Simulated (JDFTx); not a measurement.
Geometry relaxation of Nb (part 1 of 2)

Nb (Fm-3m, 1 atom in the cell), computed with Kohn-Sham DFT of a periodic cell, r2SCAN, SG15-PBE-1.2, no spin polarisation (JDFTx 1.7.0 (patched build)).

The structure derives from an entry of the Crystallography Open Database.

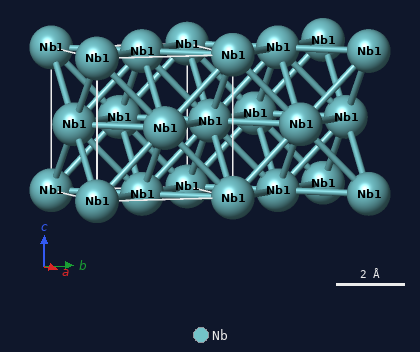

The structure as given in the input (ball-and-stick view of the cell 4 times as large as that of the calculation, set on its symmetry axes, repeated 1 × 2 × 1, seen at an oblique angle; atoms are numbered from 1 in the order of the input). An atom can appear more than once, as a periodic image. Near neighbours in the periodic cell (some may lie outside the picture): Nb has 12 Nb at 2.99 Å.

## Summary

- outcome: converged
- space group (tolerance 0.01 Å): Fm-3m (225)
- electrons treated: 13
- free energy: −1552.8507 eV
- Fermi energy: 17.593 eV
- gap on the k-point mesh: none (metallic)
- pressure: 0.00 GPa
- final volume: 18.70 Å³
- largest force (length of the vector) at the end: under 0.001 eV/Å
- final cell: a = 2.979 Å, b = 2.979 Å, c = 2.979 Å, α = 60.00°, β = 60.00°, γ = 60.00°
- hardware: 1 thread of AMD EPYC (Zen 5), 32 GiB of memory available, shared host

## Remarks

Points of doubt noted for this run: coarse mesh; metagga forces on grid.

## The input
```
lattice \
    0.0000000000     3.9967707536     3.9967707536 \
    3.9967707536     0.0000000000     3.9967707536 \
    3.9967707536     3.9967707536     0.0000000000
coords-type Lattice
ion Nb     0.0000000000     0.0000000000     0.0000000000 1

ion-species pseudo/Nb.upf
elec-cutoff 40
elec-ex-corr mgga-x-r2scan mgga-c-r2scan
kpoint-folding 6 6 6
elec-smearing Fermi 0.0018374661
elec-n-bands 12
electronic-SCF nIterations 100 energyDiffThreshold 1e-09
electronic-minimize nIterations 30 energyDiffThreshold 1e-7
forces-output-coords Cartesian
lattice-minimize nIterations 40 energyDiffThreshold 1e-6

dump-name run.$VAR
dump End Ecomponents EigStats BandEigs Kpoints Forces Stress
```

Launch command:
```bash
jdftx -c 1 -i Nb.in -o Nb.out
```

## What the program printed
```
*************** JDFTx 1.7.0 (patched build) ***************

Input parsed successfully to the following command list (including defaults):
[... the input with its defaults ...]

---------- Setting up symmetries ----------

Found 48 point-group symmetries of the bravais lattice
Found 48 space-group symmetries with basis
Applied RMS atom displacement 0 bohrs to make symmetries exact.

---------- Initializing the Grid ----------
R =
[            0      3.99677      3.99677  ]
[      3.99677            0      3.99677  ]
[      3.99677      3.99677            0  ]
unit cell volume = 127.69
G =
[  -0.786033   0.786033   0.786033  ]
[   0.786033  -0.786033   0.786033  ]
[   0.786033   0.786033  -0.786033  ]
Minimum fftbox size, Smin = [  36  36  36  ]
Chosen fftbox size, S = [  36  36  36  ]

---------- Exchange Correlation functional ----------
Initialized LibXC exchange functional 'Re-regularized SCAN exchange by Furness et al'
Initialized LibXC correlation functional 'Re-regularized SCAN correlation by Furness et al'

---------- Setting up pseudopotentials ----------
Width of ionic core gaussian charges (only for fluid interactions / plotting) set to 0

Reading pseudopotential file 'pseudo/Nb.upf':
  'Nb' pseudopotential, 'PBE' functional
  Generated using ONCVPSP code by D. R. Hamann
  13 valence electrons, 0 orbitals, 6 projectors, 602 radial grid points, with lMax = 2
  Core radius for overlap checks: 1.46 bohrs.

Initialized 1 species with 1 total atoms.

Folded 1 k-points by 6x6x6 to 216 k-points.

---------- Setting up k-points, bands, fillings ----------
Reduced to 16 k-points under symmetry.
Computing the number of bands and number of electrons
Calculating initial fillings.
nElectrons:  13.000000   nBands: 12   nStates: 16

----- Setting up reduced wavefunction bases (one per k-point) -----
average nbasis = 1543.060 , ideal nbasis = 1542.914

---------- Setting up ewald sum ----------
Optimum gaussian width for ewald sums = 2.037565 bohr.
Real space sum over 2197 unit cells with max indices [  6  6  6  ]
Reciprocal space sum over 2197 terms with max indices [  6  6  6  ]

---------- Allocating electronic variables ----------
Initializing wave functions:  (No orbitals for LCAO)  bandwidth-limited random numbers

--------- Lattice Minimization ---------

Setting the auxilliary hamiltonian equal to the subspace hamiltonian.

-------- Electronic minimization -----------
Will mix electronic and kinetic density at each iteration.
	FillingsUpdate:  mu: +1.115465011  nElectrons: 13.000000
	FillingsUpdate:  mu: -0.117641767  nElectrons: 13.000000
SCF: Cycle:  0   F: -54.178107409338928   dF: -1.236e+01   |Residual|: 5.686e+00   |deigs|: 1.359e+00
	FillingsUpdate:  mu: +0.242398008  nElectrons: 13.000000
SCF: Cycle:  1   F: -55.047380836719881   dF: -8.693e-01   |Residual|: 3.890e+00   |deigs|: 4.808e-01
	FillingsUpdate:  mu: +0.870173952  nElectrons: 13.000000
SCF: Cycle:  2   F: -55.528313632798813   dF: -4.809e-01   |Residual|: 4.653e+00   |deigs|: 9.636e-01
	FillingsUpdate:  mu: +0.683969888  nElectrons: 13.000000
SCF: Cycle:  3   F: -57.004318795068201   dF: -1.476e+00   |Residual|: 1.361e+00   |deigs|: 3.866e-01
	FillingsUpdate:  mu: +0.681296473  nElectrons: 13.000000
SCF: Cycle:  4   F: -57.026960081796588   dF: -2.264e-02   |Residual|: 1.248e+00   |deigs|: 4.904e-03
	FillingsUpdate:  mu: +0.657276284  nElectrons: 13.000000
SCF: Cycle:  5   F: -57.055999590958955   dF: -2.904e-02   |Residual|: 8.566e-01   |deigs|: 3.944e-02
	FillingsUpdate:  mu: +0.660973499  nElectrons: 13.000000
SCF: Cycle:  6   F: -57.046505040949498   dF: +9.495e-03   |Residual|: 7.347e-01   |deigs|: 1.328e-02
	FillingsUpdate:  mu: +0.652806706  nElectrons: 13.000000
SCF: Cycle:  7   F: -57.057174836464959   dF: -1.067e-02   |Residual|: 4.960e-01   |deigs|: 1.660e-02
	FillingsUpdate:  mu: +0.637033216  nElectrons: 13.000000
SCF: Cycle:  8   F: -57.066115364143492   dF: -8.941e-03   |Residual|: 2.679e-02   |deigs|: 3.207e-02
	FillingsUpdate:  mu: +0.636255643  nElectrons: 13.000000
SCF: Cycle:  9   F: -57.066102398323522   dF: +1.297e-05   |Residual|: 3.485e-02   |deigs|: 2.110e-03
	FillingsUpdate:  mu: +0.636416440  nElectrons: 13.000000
SCF: Cycle: 10   F: -57.066088779695420   dF: +1.362e-05   |Residual|: 4.330e-02   |deigs|: 3.220e-04
	FillingsUpdate:  mu: +0.637114118  nElectrons: 13.000000
SCF: Cycle: 11   F: -57.066144262538344   dF: -5.548e-05   |Residual|: 2.052e-02   |deigs|: 1.519e-03
	FillingsUpdate:  mu: +0.637680498  nElectrons: 13.000000
SCF: Cycle: 12   F: -57.066161460254825   dF: -1.720e-05   |Residual|: 2.412e-03   |deigs|: 1.179e-03
	FillingsUpdate:  mu: +0.637767430  nElectrons: 13.000000
SCF: Cycle: 13   F: -57.066161876171471   dF: -4.159e-07   |Residual|: 1.504e-03   |deigs|: 1.931e-04
	FillingsUpdate:  mu: +0.637754526  nElectrons: 13.000000
SCF: Cycle: 14   F: -57.066161936510973   dF: -6.034e-08   |Residual|: 3.267e-04   |deigs|: 4.388e-05
	FillingsUpdate:  mu: +0.637744088  nElectrons: 13.000000
SCF: Cycle: 15   F: -57.066161947161476   dF: -1.065e-08   |Residual|: 1.563e-04   |deigs|: 1.929e-05
	FillingsUpdate:  mu: +0.637732726  nElectrons: 13.000000
SCF: Cycle: 16   F: -57.066161950611900   dF: -3.450e-09   |Residual|: 3.309e-05   |deigs|: 1.909e-05
	FillingsUpdate:  mu: +0.637731792  nElectrons: 13.000000
SCF: Cycle: 17   F: -57.066161950841767   dF: -2.299e-10   |Residual|: 2.343e-05   |deigs|: 1.610e-06
	FillingsUpdate:  mu: +0.637732827  nElectrons: 13.000000
SCF: Cycle: 18   F: -57.066161950864327   dF: -2.256e-11   |Residual|: 3.414e-05   |deigs|: 1.943e-06
SCF: Converged (|Delta E|<1.000000e-09 for 2 iters).

Setting wave functions to eigenvectors of Hamiltonian
# Lattice vectors:
R =
[            0      3.99677      3.99677  ]
[      3.99677            0      3.99677  ]
[      3.99677      3.99677            0  ]
unit cell volume = 127.69

# Strain tensor in Cartesian coordinates:
[            0            0            0  ]
[            0            0            0  ]
[            0            0            0  ]

# Stress tensor in Cartesian coordinates [Eh/a0^3]:
[  6.42052e-05            0            0  ]
[            0  6.42052e-05            0  ]
[            0            0  6.42052e-05  ]

# Ionic positions in lattice coordinates:
ion Nb   0.000000000000000   0.000000000000000   0.000000000000000 1

# Forces in Cartesian coordinates:
force Nb  -0.000000000000000   0.000000000000000  -0.000000000000000 1

# Energy components:
   Eewald =      -48.4667334139262067
       EH =        7.7384955405303808
     Eloc =      -32.8944884499693018
      Enl =        5.5429452122390535
      Exc =       -6.8595834315946052
       KE =       17.8738943790727411
-------------------------------------
     Etot =      -57.0654701636479444
       TS =        0.0006917872163817
-------------------------------------
        F =      -57.0661619508643270

LatticeMinimize: Iter:   0  F: -57.066161950864327  |grad|_K:  2.820e-03

-------- Electronic minimization -----------
Will mix electronic and kinetic density at each iteration.
	FillingsUpdate:  mu: +0.637732827  nElectrons: 13.000000
	FillingsUpdate:  mu: +0.638728628  nElectrons: 13.000000
SCF: Cycle:  0   F: -57.066166542968048   dF: -5.433e-06   |Residual|: 6.561e-03   |deigs|: 7.666e-07
	FillingsUpdate:  mu: +0.638528048  nElectrons: 13.000000
SCF: Cycle:  1   F: -57.066169239897199   dF: -2.697e-06   |Residual|: 2.584e-03   |deigs|: 3.929e-04
	FillingsUpdate:  mu: +0.638432746  nElectrons: 13.000000
SCF: Cycle:  2   F: -57.066169584278420   dF: -3.444e-07   |Residual|: 2.568e-04   |deigs|: 1.974e-04
	FillingsUpdate:  mu: +0.638454428  nElectrons: 13.000000
SCF: Cycle:  3   F: -57.066169605785696   dF: -2.151e-08   |Residual|: 1.250e-04   |deigs|: 3.734e-05
	FillingsUpdate:  mu: +0.638453546  nElectrons: 13.000000
SCF: Cycle:  4   F: -57.066169607689019   dF: -1.903e-09   |Residual|: 3.891e-05   |deigs|: 4.626e-06
	FillingsUpdate:  mu: +0.638454111  nElectrons: 13.000000
SCF: Cycle:  5   F: -57.066169608205719   dF: -5.167e-10   |Residual|: 9.403e-06   |deigs|: 1.595e-06
	FillingsUpdate:  mu: +0.638454698  nElectrons: 13.000000
SCF: Cycle:  6   F: -57.066169608335834   dF: -1.301e-10   |Residual|: 4.303e-06   |deigs|: 1.032e-06
SCF: Converged (|Delta E|<1.000000e-09 for 2 iters).

Setting wave functions to eigenvectors of Hamiltonian
LatticeMinimize: 	Wolfe criterion not satisfied: alpha: 1  (E-E0)/|gdotd0|: -0.962971  gdotd/gdotd0: 0.921058 (taking cubic step)

-------- Electronic minimization -----------
Will mix electronic and kinetic density at each iteration.
	FillingsUpdate:  mu: +0.638454698  nElectrons: 13.000000
	FillingsUpdate:  mu: +0.640452554  nElectrons: 13.000000
SCF: Cycle:  0   F: -57.066172104516340   dF: -2.329e-05   |Residual|: 1.339e-02   |deigs|: 2.973e-06
	FillingsUpdate:  mu: +0.640057608  nElectrons: 13.000000
SCF: Cycle:  1   F: -57.066181496014700   dF: -9.391e-06   |Residual|: 5.213e-03   |deigs|: 7.770e-04
	FillingsUpdate:  mu: +0.639860534  nElectrons: 13.000000
SCF: Cycle:  2   F: -57.066182871860917   dF: -1.376e-06   |Residual|: 5.498e-04   |deigs|: 4.068e-04
	FillingsUpdate:  mu: +0.639909181  nElectrons: 13.000000
SCF: Cycle:  3   F: -57.066182949585823   dF: -7.772e-08   |Residual|: 2.813e-04   |deigs|: 8.529e-05
	FillingsUpdate:  mu: +0.639897466  nElectrons: 13.000000
SCF: Cycle:  4   F: -57.066182954496782   dF: -4.911e-09   |Residual|: 1.633e-04   |deigs|: 2.745e-05
	FillingsUpdate:  mu: +0.639902801  nElectrons: 13.000000
SCF: Cycle:  5   F: -57.066182957035664   dF: -2.539e-09   |Residual|: 2.357e-05   |deigs|: 1.167e-05
	FillingsUpdate:  mu: +0.639903881  nElectrons: 13.000000
SCF: Cycle:  6   F: -57.066182957355032   dF: -3.194e-10   |Residual|: 9.278e-06   |deigs|: 2.082e-06
	FillingsUpdate:  mu: +0.639904124  nElectrons: 13.000000
SCF: Cycle:  7   F: -57.066182957433021   dF: -7.799e-11   |Residual|: 6.434e-06   |deigs|: 3.290e-07
SCF: Converged (|Delta E|<1.000000e-09 for 2 iters).

Setting wave functions to eigenvectors of Hamiltonian
# Lattice vectors:
R =
[            0      3.99289      3.99289  ]
[      3.99289            0      3.99289  ]
[      3.99289      3.99289            0  ]
unit cell volume = 127.319

# Strain tensor in Cartesian coordinates:
[ -0.000969729            0            0  ]
[            0 -0.000969729            0  ]
[            0            0 -0.000969729  ]

# Stress tensor in Cartesian coordinates [Eh/a0^3]:
[  4.86343e-05            0            0  ]
[            0  4.86343e-05            0  ]
[            0            0  4.86343e-05  ]

# Ionic positions in lattice coordinates:
ion Nb   0.000000000000000   0.000000000000000   0.000000000000000 1
```
